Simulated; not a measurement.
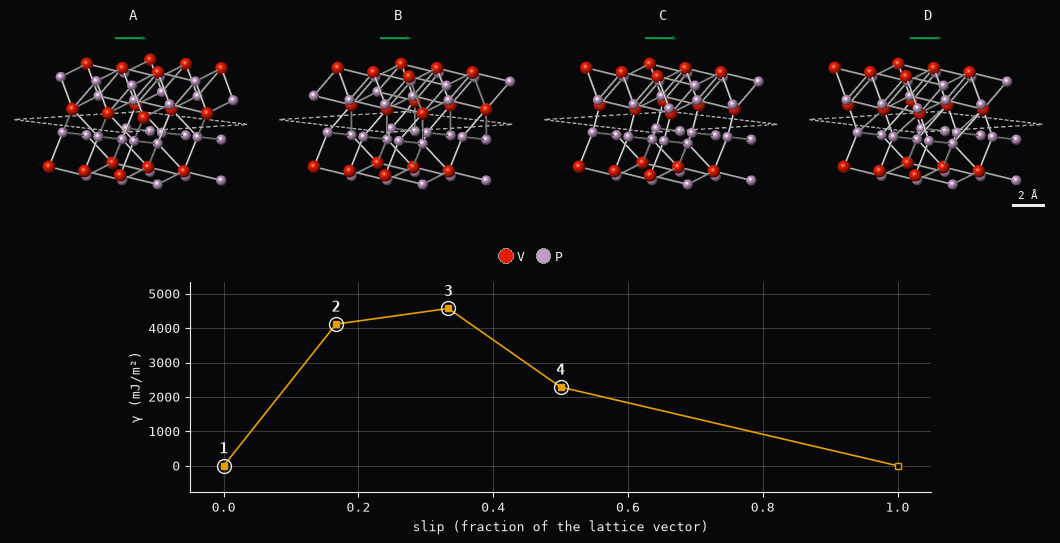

A scan of a crystal of VP2 (C2/m): the crystal above a cut along the (0 0 1) plane of the conventional cell (between a plane of P below and one of V above, 1.70 Å apart) is slid rigidly by fractions of an in-plane lattice vector 6.29 Å long (a generalised stacking fault). One cut stands in each cell, which starts 12.5 Å high; nothing is relaxed, and the dashed outline marks the cut, the arrow on top the direction of slip. The frames are shuffled; the numbered points of the plot belong to them. Hollow markers are points alike by symmetry, not computed again. A ball-and-stick model of the layers on both sides of the cut, seen from the side, nearly along the cut plane.

Level of theory: DFT PBE, scalar-relativistic, plane waves, PAW. Settings: plane-wave cutoff 420 eV; k-point mesh 16 × 11 × 4; occupations gaussian; smearing width 0.15 eV; no spin polarisation. Energies (free energies at the smearing named) are counted from the relaxed crystal.

Q: Which frame belongs to which numbered point?

A: Point 1 is frame A (the slip 0.00, 0 mJ/m²); 2 is frame D (the slip 0.167, 4117 mJ/m²); 3 is frame C (the slip 0.333, 4571 mJ/m²); 4 is frame B (the slip 0.50, 2288 mJ/m²). The curve starts and ends at zero, since a full lattice vector restores the crystal. Its highest computed point is 4571 mJ/m² at slip 0.333. The points are too sparse to place its extrema closely. Relaxation across the fault would lower the values.

Run times: 4 of the runs behind this (PBE single point; inputs of 12 atoms) took 85 s to 1.7 min of wall time each, on 2 threads of Intel Xeon at 2.6 GHz (Ice Lake). Launch command: `dft run input.yaml --threads 2 --pin off --max-ram 5120MiB --backend cpu --events-out ev --progress --plain --runs-dir out`. The hosts were shared with other jobs. The program was a development build.
